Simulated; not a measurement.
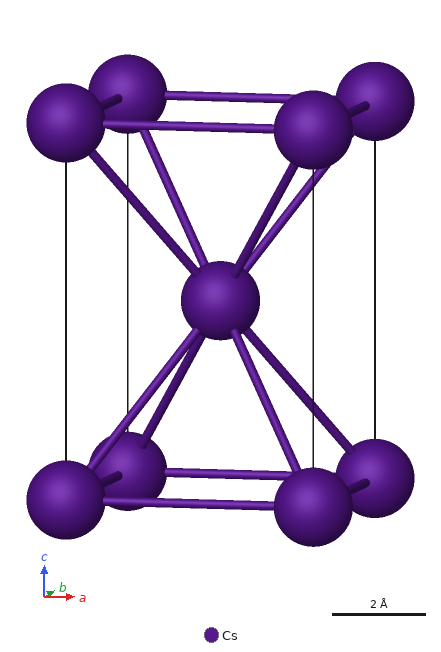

The starting point is a symmetric starting cell of Cs. The picture is a ball-and-stick view of the conventional cell (2 times the calculation's cell), seen slightly off an axis. Lengths and directions refer to the drawn axes.

Theory: DFT PBEsol, scalar-relativistic, plane waves, PAW. Set-up: plane-wave cutoff 420 eV; k-point mesh 12 × 12 × 12; occupations gaussian; smearing width 0.1 eV; no spin polarisation.

Change: The cell is strained by +6.3 % along c and −2.7 % across it (volume +0.5 %), the atoms keeping their fractional coordinates. No relaxation follows. The starting cell wasn't computed here and needn't be at equilibrium, so the pressure needn't be due to the change alone.

**What does the calculation give for the changed structure?**

Some distances before and after: Cs–Cs 5.500 → 5.350 Å, Cs–Cs 5.649 → 5.768 Å. The space group stays I4/mmm (No. 139). The pressure is −0.2 GPa (not all of it need come from the change, since the unchanged cell can be under pressure at this level too). All forces vanish by symmetry.

Drawn alike, the variant:

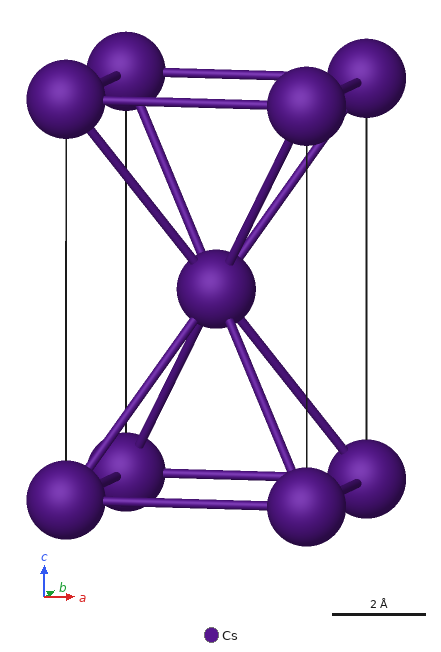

Cost: the PBEsol single point behind this took 4.7 s of wall time on one thread (processor not recorded). The command was `dft run input.yaml --threads 1 --pin off --max-ram 1331MiB --backend cpu --events-out ev --progress --plain --runs-dir out`. The program was a development build.
